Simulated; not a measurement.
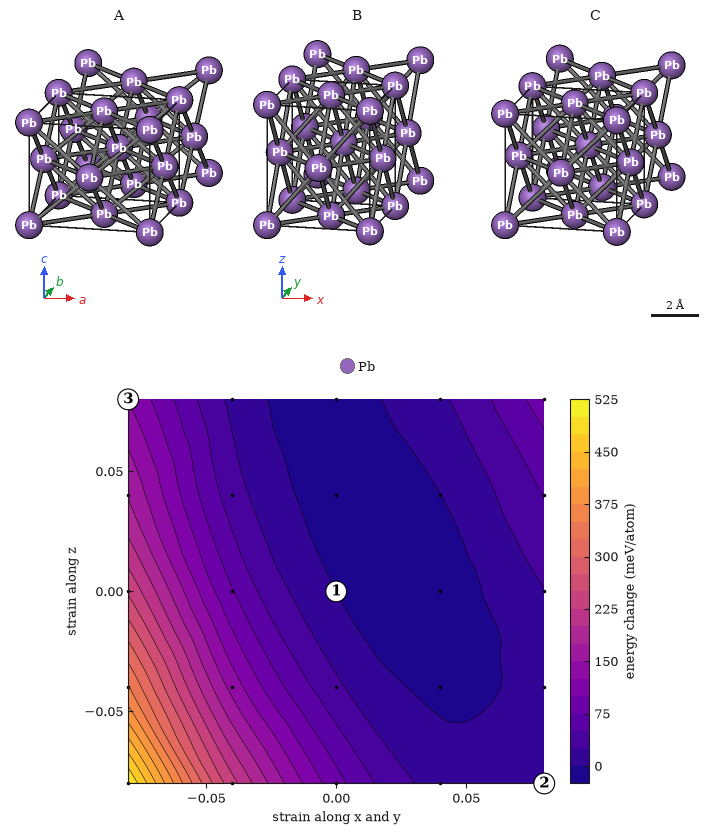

A scan of a crystal of Pb (Fm-3m): the cell is strained equally along x and y and separately along z, with the atoms kept at their fractional coordinates. x, y and z are the Cartesian axes of the input. The map is interpolated between the computed points (dots). The frames are shuffled; each belongs to one numbered point. The picture is a ball-and-stick view of the conventional cell (4 times the calculation's cell), repeated 1 × 2 × 1 with one cell outlined, seen slightly off an axis. Lengths and directions refer to the drawn axes.

These are results of DFT PBE, scalar-relativistic, plane waves, PAW, not measurements. (plane-wave cutoff 420 eV; k-point mesh 16 × 16 × 16; occupations gaussian; smearing width 0.15 eV; no spin polarisation). Energies (free energies at the smearing named) are counted from the cell as listed in its source, which wasn't relaxed.

Which frame belongs to which numbered point?

Answer. Point 1 is frame C, at (0.000, 0.000) and 0 meV/atom; 2 is frame A, at (0.080, −0.080) and 4 meV/atom; 3 is frame B, at (−0.080, 0.080) and 124 meV/atom. In pairs of (strain along x and y; strain along z): the lowest computed point lies at (0.000, 0.040) (−11 meV/atom), the highest at (−0.080, −0.080) (500 meV/atom). The valley is tilted: raising the in-plane strain is made harder by raising the strain along z. Over the ranges scanned the energy rises more along the first axis, the in-plane strain. The pressure runs from −4.5 GPa at (0.080, 0.080) to 26.2 GPa at (−0.080, −0.080).

Run times: 23 of the runs behind this (PBE single point) took 2.5 to 9.8 s of wall time each (median 5.9 s), on one thread of Arm Neoverse V1. Launch command: `dft run input.yaml --threads 1 --pin off --max-ram 2560MiB --backend cpu --events-out ev --progress --plain --runs-dir out`. The hosts were shared, so the times are rough. The program was a development build.
